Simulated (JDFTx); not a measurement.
# MnS: geometry relaxation (part 3 of 3)

Continued. System: MnS (P6₃mc, 4 atoms in the cell). Method: Kohn-Sham DFT of a periodic cell, PBEsol, PseudoDojo-SR-PBEsol-0.4.1-standard, spin-polarised (JDFTx 1.7.0 (patched build)); cutoff 1306.15 eV, 3×3×2 k-mesh, fermi-dirac of 0.05 eV, collinear spins. The structure derives from a Materials Project entry. The settings are looser than a standard set-up, so the numbers are not reference values.

Geometry of the input (Å; fractional positions):
```
3.9536  0.0000  0.0000
-1.9768  3.4239  0.0000
0.0000  0.0000  6.3425
Mn 0.6667  0.3333  0.4988
Mn 0.3333  0.6667  0.9988
S  0.3333  0.6667  0.6262
S  0.6667  0.3333  0.1262
```

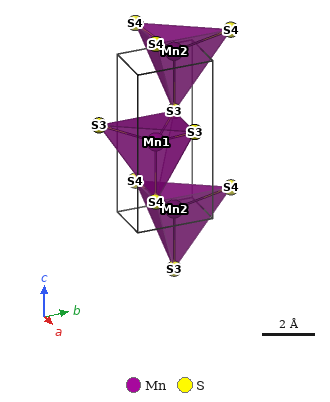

Fig. 1: The geometry at step 5 of the log (polyhedral view of the cell of the calculation, seen slightly off an axis; polyhedra are completed across the faces of the cell; atoms are numbered from 1 in the order of the input).

### The program's output, continued
```
# Stress tensor in Cartesian coordinates [Eh/a0^3]:
[  2.91262e-06            0            0  ]
[            0  2.91262e-06            0  ]
[            0            0  3.07314e-06  ]

# Ionic positions in lattice coordinates:
ion Mn   0.666666666666667   0.333333333333333   0.502319581794758 1
ion Mn   0.333333333333333   0.666666666666667   1.002319581794758 1
ion S   0.333333333333333   0.666666666666667   0.622679388205242 1
ion S   0.666666666666667   0.333333333333333   0.122679388205242 1

# Forces in Cartesian coordinates:
force Mn   0.000000000000000  -0.000000000000000   0.000122964671905 1
force Mn   0.000000000000000   0.000000000000000   0.000122964671905 1
force S  -0.000000000000000  -0.000000000000000  -0.000119045802206 1
force S  -0.000000000000000   0.000000000000000  -0.000119045802206 1

# Energy components:
   Eewald =     -128.2779818380308825
       EH =       81.5169892555703797
     Eloc =     -242.9861769048468716
      Enl =      -12.0764914081303907
      Exc =      -42.7071593269579068
 Exc_core =       11.3929461876568094
       KE =      104.8695824508929917
-------------------------------------
     Etot =     -228.2682915838457802
       TS =        0.0005699551325568
-------------------------------------
        F =     -228.2688615389783422

LatticeMinimize: Iter:   6  F: -228.268861538978342  |grad|_K:  4.262e-04  alpha:  1.000e+00  linmin: -1.841e-02

#--- Lowdin population analysis ---
# oxidation-state Mn +1.014 +1.014
# magnetic-moments Mn +4.469 +4.469
# oxidation-state S -0.848 -0.848
# magnetic-moments S +0.259 +0.259

-------- Electronic minimization -----------
Will mix electronic density at each iteration.
	FillingsUpdate:  mu: +0.287898553  nElectrons: 42.000000  magneticMoment: [ Abs: 9.62045  Tot: +9.62029 ]
	FillingsUpdate:  mu: +0.288710621  nElectrons: 42.000000  magneticMoment: [ Abs: 9.63816  Tot: +9.63800 ]
SCF: Cycle:  0   F: -228.268862166748221   dF: -4.635e-06   |Residual|: 1.069e-03   |deigs|: 5.202e-06
	FillingsUpdate:  mu: +0.288585400  nElectrons: 42.000000  magneticMoment: [ Abs: 9.63646  Tot: +9.63631 ]
SCF: Cycle:  1   F: -228.268863405135875   dF: -1.238e-06   |Residual|: 3.411e-04   |deigs|: 1.555e-04
	FillingsUpdate:  mu: +0.288590308  nElectrons: 42.000000  magneticMoment: [ Abs: 9.63490  Tot: +9.63474 ]
[... 5 further cycles ...]
SCF: Cycle:  7   F: -228.268863512715257   dF: -5.700e-10   |Residual|: 3.568e-06   |deigs|: 3.616e-06
	FillingsUpdate:  mu: +0.288575198  nElectrons: 42.000000  magneticMoment: [ Abs: 9.63245  Tot: +9.63229 ]
SCF: Cycle:  8   F: -228.268863513024542   dF: -3.093e-10   |Residual|: 1.802e-06   |deigs|: 3.375e-06
SCF: Converged (|Delta E|<1.000000e-09 for 2 iters).

Setting wave functions to eigenvectors of Hamiltonian
# Lattice vectors:
R =
[      7.42789     -3.71395            0  ]
[            0      6.43274            0  ]
[            0            0       11.888  ]
unit cell volume = 568.027

# Strain tensor in Cartesian coordinates:
[  -0.00579357            0            0  ]
[            0  -0.00579357            0  ]
[            0            0  -0.00814999  ]

# Stress tensor in Cartesian coordinates [Eh/a0^3]:
[ -2.50597e-07            0            0  ]
[            0 -2.50597e-07            0  ]
[            0            0 -8.73249e-07  ]

# Ionic positions in lattice coordinates:
ion Mn   0.666666666666667   0.333333333333333   0.502479745079169 1
ion Mn   0.333333333333333   0.666666666666667   1.002479745079169 1
ion S   0.333333333333333   0.666666666666667   0.622519224920831 1
ion S   0.666666666666667   0.333333333333333   0.122519224920831 1

# Forces in Cartesian coordinates:
force Mn  -0.000000000000000  -0.000000000000000   0.000080243831066 1
force Mn   0.000000000000000   0.000000000000000   0.000080243831066 1
force S   0.000000000000000   0.000000000000000  -0.000070932885982 1
force S  -0.000000000000000  -0.000000000000000  -0.000070932885982 1

# Energy components:
   Eewald =     -128.3558758731684293
       EH =       81.4710407039388684
     Eloc =     -242.8643380682767372
      Enl =      -12.0750080429246882
      Exc =      -42.7083545548704109
 Exc_core =       11.3929461840472914
       KE =      104.8713099972304974
-------------------------------------
     Etot =     -228.2682796540236438
       TS =        0.0005838590008858
-------------------------------------
        F =     -228.2688635130245416

LatticeMinimize: Iter:   7  F: -228.268863513024542  |grad|_K:  1.642e-04  alpha:  1.000e+00  linmin:  4.863e-02

#--- Lowdin population analysis ---
# oxidation-state Mn +1.013 +1.013
# magnetic-moments Mn +4.466 +4.466
# oxidation-state S -0.846 -0.846
# magnetic-moments S +0.259 +0.259

-------- Electronic minimization -----------
Will mix electronic density at each iteration.
	FillingsUpdate:  mu: +0.288575198  nElectrons: 42.000000  magneticMoment: [ Abs: 9.63583  Tot: +9.63567 ]
	FillingsUpdate:  mu: +0.288421730  nElectrons: 42.000000  magneticMoment: [ Abs: 9.63246  Tot: +9.63230 ]
SCF: Cycle:  0   F: -228.268863466002756   dF: -1.443e-06   |Residual|: 3.223e-04   |deigs|: 3.221e-06
	FillingsUpdate:  mu: +0.288449324  nElectrons: 42.000000  magneticMoment: [ Abs: 9.63264  Tot: +9.63248 ]
SCF: Cycle:  1   F: -228.268863598363879   dF: -1.324e-07   |Residual|: 1.109e-04   |deigs|: 3.592e-05
	FillingsUpdate:  mu: +0.288446122  nElectrons: 42.000000  magneticMoment: [ Abs: 9.63286  Tot: +9.63271 ]
[... 3 further cycles ...]
SCF: Cycle:  5   F: -228.268863623195614   dF: -8.700e-10   |Residual|: 4.138e-06   |deigs|: 2.802e-06
	FillingsUpdate:  mu: +0.288448314  nElectrons: 42.000000  magneticMoment: [ Abs: 9.63314  Tot: +9.63299 ]
SCF: Cycle:  6   F: -228.268863623617364   dF: -4.217e-10   |Residual|: 2.847e-06   |deigs|: 2.898e-06
SCF: Converged (|Delta E|<1.000000e-09 for 2 iters).

Setting wave functions to eigenvectors of Hamiltonian
# Lattice vectors:
R =
[      7.42979     -3.71489            0  ]
[            0      6.43438            0  ]
[            0            0      11.8861  ]
unit cell volume = 568.226

# Strain tensor in Cartesian coordinates:
[  -0.00554012            0            0  ]
[            0  -0.00554012            0  ]
[            0            0  -0.00830864  ]

# Stress tensor in Cartesian coordinates [Eh/a0^3]:
[  3.45785e-07            0            0  ]
[            0  3.45785e-07            0  ]
[            0            0  3.57455e-07  ]

# Ionic positions in lattice coordinates:
ion Mn   0.666666666666667   0.333333333333333   0.502585720769865 1
ion Mn   0.333333333333333   0.666666666666667   1.002585720769865 1
ion S   0.333333333333333   0.666666666666667   0.622413249230136 1
ion S   0.666666666666667   0.333333333333333   0.122413249230135 1

# Forces in Cartesian coordinates:
force Mn  -0.000000000000000   0.000000000000000  -0.000009031021783 1
force Mn   0.000000000000000   0.000000000000000  -0.000009031021783 1
force S   0.000000000000000  -0.000000000000000   0.000021306176649 1
force S  -0.000000000000000   0.000000000000000   0.000021306176649 1

# Energy components:
   Eewald =     -128.3406013401280745
       EH =       81.4804410646403738
     Eloc =     -242.8886311858512670
      Enl =      -12.0753765074654655
      Exc =      -42.7081042369623631
 Exc_core =       11.3929461609855558
       KE =      104.8710454657046682
-------------------------------------
     Etot =     -228.2682805790765599
       TS =        0.0005830445407980
-------------------------------------
        F =     -228.2688636236173636

LatticeMinimize: Iter:   8  F: -228.268863623617364  |grad|_K:  5.123e-05  alpha:  1.000e+00  linmin:  1.635e-01

#--- Lowdin population analysis ---
# oxidation-state Mn +1.013 +1.013
# magnetic-moments Mn +4.466 +4.466
# oxidation-state S -0.847 -0.847
# magnetic-moments S +0.259 +0.259

-------- Electronic minimization -----------
Will mix electronic density at each iteration.
	FillingsUpdate:  mu: +0.288448314  nElectrons: 42.000000  magneticMoment: [ Abs: 9.63207  Tot: +9.63192 ]
	FillingsUpdate:  mu: +0.288497908  nElectrons: 42.000000  magneticMoment: [ Abs: 9.63315  Tot: +9.63299 ]
SCF: Cycle:  0   F: -228.268863638777333   dF: -3.628e-08   |Residual|: 6.878e-05   |deigs|: 2.597e-06
	FillingsUpdate:  mu: +0.288490257  nElectrons: 42.000000  magneticMoment: [ Abs: 9.63306  Tot: +9.63290 ]
SCF: Cycle:  1   F: -228.268863645225679   dF: -6.448e-09   |Residual|: 2.434e-05   |deigs|: 9.951e-06
	FillingsUpdate:  mu: +0.288490207  nElectrons: 42.000000  magneticMoment: [ Abs: 9.63297  Tot: +9.63281 ]
SCF: Cycle:  2   F: -228.268863645743380   dF: -5.177e-10   |Residual|: 1.086e-05   |deigs|: 2.566e-06
	FillingsUpdate:  mu: +0.288489845  nElectrons: 42.000000  magneticMoment: [ Abs: 9.63289  Tot: +9.63273 ]
SCF: Cycle:  3   F: -228.268863645886199   dF: -1.428e-10   |Residual|: 4.128e-06   |deigs|: 2.468e-06
SCF: Converged (|Delta E|<1.000000e-09 for 2 iters).

Setting wave functions to eigenvectors of Hamiltonian
# Lattice vectors:
R =
[      7.42933     -3.71466            0  ]
[            0      6.43399            0  ]
[            0            0      11.8862  ]
unit cell volume = 568.163

# Strain tensor in Cartesian coordinates:
[   -0.0056016            0            0  ]
[            0   -0.0056016            0  ]
[            0            0  -0.00829641  ]

# Stress tensor in Cartesian coordinates [Eh/a0^3]:
[   1.1205e-07            0            0  ]
[            0   1.1205e-07            0  ]
[            0            0  3.91195e-08  ]

# Ionic positions in lattice coordinates:
ion Mn   0.666666666666667   0.333333333333333   0.502569692406389 1
ion Mn   0.333333333333333   0.666666666666667   1.002569692406389 1
ion S   0.333333333333333   0.666666666666667   0.622429277593611 1
ion S   0.666666666666667   0.333333333333333   0.122429277593611 1

# Forces in Cartesian coordinates:
force Mn  -0.000000000000000  -0.000000000000000  -0.000004627984234 1
force Mn   0.000000000000000   0.000000000000000  -0.000004627984234 1
force S   0.000000000000000   0.000000000000000   0.000006171954061 1
force S   0.000000000000000   0.000000000000000   0.000006171954061 1

# Energy components:
   Eewald =     -128.3454230738142883
       EH =       81.4775106332437957
     Eloc =     -242.8809934722481216
      Enl =      -12.0752682177303114
      Exc =      -42.7081777426208760
 Exc_core =       11.3929461648364168
       KE =      104.8711256714803142
-------------------------------------
     Etot =     -228.2682800368530422
       TS =        0.0005836090331465
-------------------------------------
        F =     -228.2688636458861993

LatticeMinimize: Iter:   9  F: -228.268863645886199  |grad|_K:  1.550e-05  alpha:  1.000e+00  linmin: -3.207e-01
LatticeMinimize: Converged (|Delta F|<1.000000e-06 for 2 iters).

#--- Lowdin population analysis ---
# oxidation-state Mn +1.013 +1.013
# magnetic-moments Mn +4.466 +4.466
# oxidation-state S -0.847 -0.847
# magnetic-moments S +0.259 +0.259

Dumping 'run.eigStats' ...
	eMin: -2.703253 at state 0 ( [ +0.000000 +0.000000 +0.000000 ] spin 1 )
	HOMO: +0.288233 at state 8 ( [ +0.000000 +0.333333 +0.000000 ] spin -1 )
	mu  : +0.288490
	LUMO: +0.294236 at state 10 ( [ +0.333333 +0.333333 +0.000000 ] spin -1 )
	eMax: +0.632311 at state 10 ( [ +0.333333 +0.333333 +0.000000 ] spin -1 )
	HOMO-LUMO gap: +0.006004
	Optical gap  : +0.017878 at state 8 ( [ +0.000000 +0.333333 +0.000000 ] spin -1 )
Done!
```

### Trajectory as extended XYZ (Å, eV, eV/Å), 10 frames, from step=0 to step=9
```
4
Lattice="3.9536 0.0000 0.0000 -1.9768 3.4239 0.0000 0.0000 0.0000 6.3425" Properties=species:S:1:pos:R:3:forces:R:3 step=0 energy=-6211.49600
Mn    1.9768    1.1413    3.1639    0.0000   0.0000   0.2515
Mn    0.0000    2.2826    6.3352    0.0000   0.0000   0.2515
S     0.0000    2.2826    3.9714    0.0000   0.0000  -0.2519
S     1.9768    1.1413    0.8001    0.0000   0.0000  -0.2519
4
Lattice="3.9517 0.0000 0.0000 -1.9758 3.4223 0.0000 0.0000 0.0000 6.3427" Properties=species:S:1:pos:R:3:forces:R:3 step=1 energy=-6211.49924
Mn    1.9758    1.1408    3.1666    0.0000   0.0000   0.2135
Mn    0.0000    2.2815    6.3379    0.0000   0.0000   0.2135
S     0.0000    2.2815    3.9689    0.0000   0.0000  -0.2142
S     1.9758    1.1408    0.7976    0.0000   0.0000  -0.2142
4
Lattice="3.9375 0.0000 0.0000 -1.9688 3.4100 0.0000 0.0000 0.0000 6.3332" Properties=species:S:1:pos:R:3:forces:R:3 step=2 energy=-6211.51011
Mn    1.9688    1.1367    3.1745    0.0000   0.0000   0.0455
Mn    0.0000    2.2733    6.3411    0.0000   0.0000   0.0455
S     0.0000    2.2733    3.9503    0.0000   0.0000  -0.0449
S     1.9688    1.1367    0.7837    0.0000   0.0000  -0.0449
4
Lattice="3.9316 0.0000 0.0000 -1.9658 3.4049 0.0000 0.0000 0.0000 6.3227" Properties=species:S:1:pos:R:3:forces:R:3 step=3 energy=-6211.51152
Mn    1.9658    1.1350    3.1719    0.0000   0.0000   0.0181
Mn    0.0000    2.2699    6.3333    0.0000   0.0000   0.0181
S     0.0000    2.2699    3.9410    0.0000   0.0000  -0.0178
S     1.9658    1.1350    0.7797    0.0000   0.0000  -0.0178
4
Lattice="3.9282 0.0000 0.0000 -1.9641 3.4020 0.0000 0.0000 0.0000 6.3118" Properties=species:S:1:pos:R:3:forces:R:3 step=4 energy=-6211.51197
Mn    1.9641    1.1340    3.1675    0.0000   0.0000   0.0160
Mn    0.0000    2.2680    6.3234    0.0000   0.0000   0.0160
S     0.0000    2.2680    3.9332    0.0000   0.0000  -0.0156
S     1.9641    1.1340    0.7773    0.0000   0.0000  -0.0156
4
Lattice="3.9284 0.0000 0.0000 -1.9642 3.4021 0.0000 0.0000 0.0000 6.3044" Properties=species:S:1:pos:R:3:forces:R:3 step=5 energy=-6211.51210
Mn    1.9642    1.1340    3.1649    0.0000   0.0000   0.0145
Mn    0.0000    2.2680    6.3171    0.0000   0.0000   0.0145
S     0.0000    2.2680    3.9275    0.0000   0.0000  -0.0139
S     1.9642    1.1340    0.7753    0.0000   0.0000  -0.0139
4
Lattice="3.9319 0.0000 0.0000 -1.9660 3.4052 0.0000 0.0000 0.0000 6.2984" Properties=species:S:1:pos:R:3:forces:R:3 step=6 energy=-6211.51216
Mn    1.9660    1.1351    3.1638    0.0000   0.0000   0.0063
Mn    0.0000    2.2701    6.3130    0.0000   0.0000   0.0063
S     0.0000    2.2701    3.9219    0.0000   0.0000  -0.0061
S     1.9660    1.1351    0.7727    0.0000   0.0000  -0.0061
4
Lattice="3.9307 0.0000 0.0000 -1.9653 3.4041 0.0000 0.0000 0.0000 6.2909" Properties=species:S:1:pos:R:3:forces:R:3 step=7 energy=-6211.51221
Mn    1.9653    1.1347    3.1610    0.0000   0.0000   0.0041
Mn    0.0000    2.2694    6.3065    0.0000   0.0000   0.0041
S     0.0000    2.2694    3.9162    0.0000   0.0000  -0.0036
S     1.9653    1.1347    0.7708    0.0000   0.0000  -0.0036
4
Lattice="3.9317 0.0000 0.0000 -1.9658 3.4049 0.0000 0.0000 0.0000 6.2899" Properties=species:S:1:pos:R:3:forces:R:3 step=8 energy=-6211.51222
Mn    1.9658    1.1350    3.1612    0.0000   0.0000  -0.0005
Mn    0.0000    2.2700    6.3061    0.0000   0.0000  -0.0005
S     0.0000    2.2700    3.9149    0.0000   0.0000   0.0011
S     1.9658    1.1350    0.7700    0.0000   0.0000   0.0011
4
Lattice="3.9314 0.0000 0.0000 -1.9657 3.4047 0.0000 0.0000 0.0000 6.2899" Properties=species:S:1:pos:R:3:forces:R:3 step=9 energy=-6211.51222
Mn    1.9657    1.1349    3.1611    0.0000   0.0000  -0.0002
Mn    0.0000    2.2698    6.3061    0.0000   0.0000  -0.0002
S     0.0000    2.2698    3.9150    0.0000   0.0000   0.0003
S     1.9657    1.1349    0.7701    0.0000   0.0000   0.0003
```

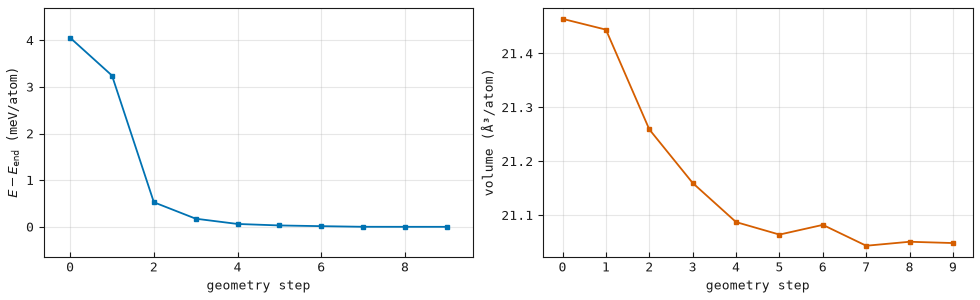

Fig. 2: Progress of the relaxation, step by step (steps are counted from 0).

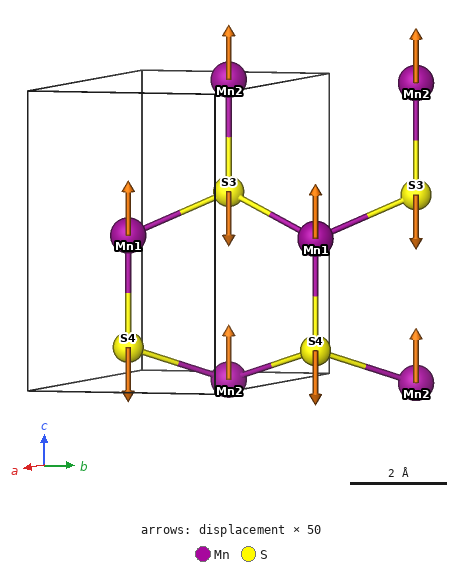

Fig. 3: The starting structure with the displacements (without the part carried along by the change of the cell) as orange arrows, magnified 50 times (ball-and-stick view of the cell of the calculation, repeated 1 × 2 × 1, seen at an oblique angle). The largest moves relative to the cell, 0.023 Å, are those of Mn1, Mn2, S3 and S4. By element the largest moves are Mn 0.023 Å, S 0.023 Å. Cell: a = b 3.954 → 3.931 Å (−0.6 %), c 6.343 → 6.290 Å (−0.8 %). Volume −1.9 %. Distances before and after: Mn1–S3 2.421 → 2.392 Å, Mn1–S4 2.364 → 2.391 Å. The space group stays P6_3mc (No. 186). Over 9 geometry steps the energy falls by 4.1 meV per atom. Largest force component: 0.25 eV/Å at the start, 0.00032 eV/Å at the end. (Atoms are counted from 1 in the order of the input.)

The command was `jdftx -c 2 -i MnS.in -o MnS.out`.
